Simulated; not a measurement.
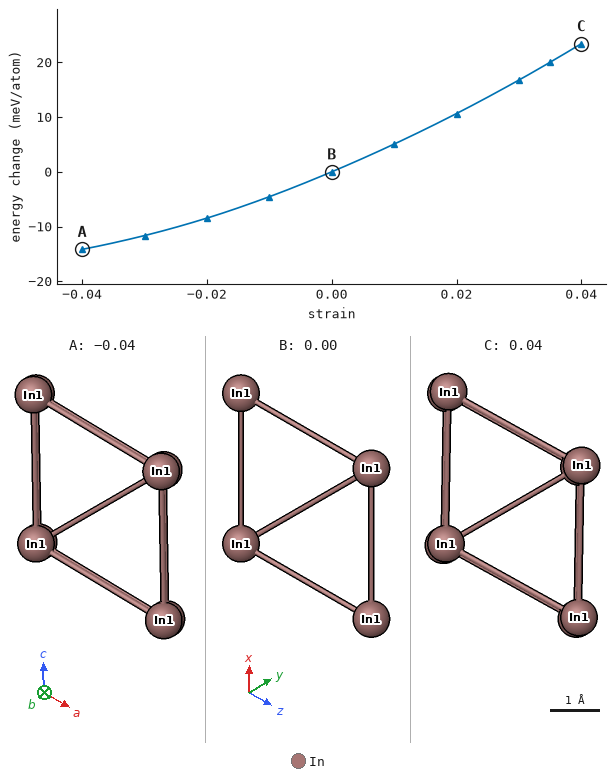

Solid In (Im-3m): the cell is strained along y alone, with the atoms kept at their fractional coordinates. x, y and z are the Cartesian axes of the input. The lettered frames are marked on the plot. The picture is a ball-and-stick view of the cell of the calculation, seen along the b axis.

Computed with an electronic-structure code, DFT LDA, scalar-relativistic, plane waves, PAW. Settings: plane-wave cutoff 420 eV; k-point mesh 18 × 18 × 18; occupations gaussian; smearing width 0.15 eV; no spin polarisation. Energies (free energies at the smearing named) are counted from the cell as listed in its source, which wasn't relaxed.

> Read off the main features of the energy profile.

Of the computed points the lowest is at the strain −0.04, −14.2 meV/atom. The energy is still falling at the end of the range, so the minimum along this coordinate lies there or beyond. At the ends of the scan the energy is −14.2 meV/atom (−0.04) and 23.4 meV/atom (0.04). The unrelaxed reference is under a pressure of −2.9 GPa, which tilts the curve. The distortion takes the space group from Im-3m to I4/mmm. At the strain −0.04 the cell of the drawing goes a 3.261 → 3.218 Å, b 3.261 → 3.218 Å, c 3.261 → 3.218 Å, α 109.5° → 108.4°, β 109.5° → 111.7°, γ 109.5° → 108.4°.

The computed points:

```csv
strain,energy change (meV/atom)
−0.040,−14.2
−0.030,−11.6
−0.020,−8.5
−0.010,−4.5
0.000,0.0
0.010,5.1
0.020,10.7
0.030,16.8
0.035,20.0
0.040,23.4
```

Timing: 10 of the runs behind this (LDA single point) took 5.3 to 13 s of wall time each (median 12 s), on one thread (processor not recorded). The program was a development build.
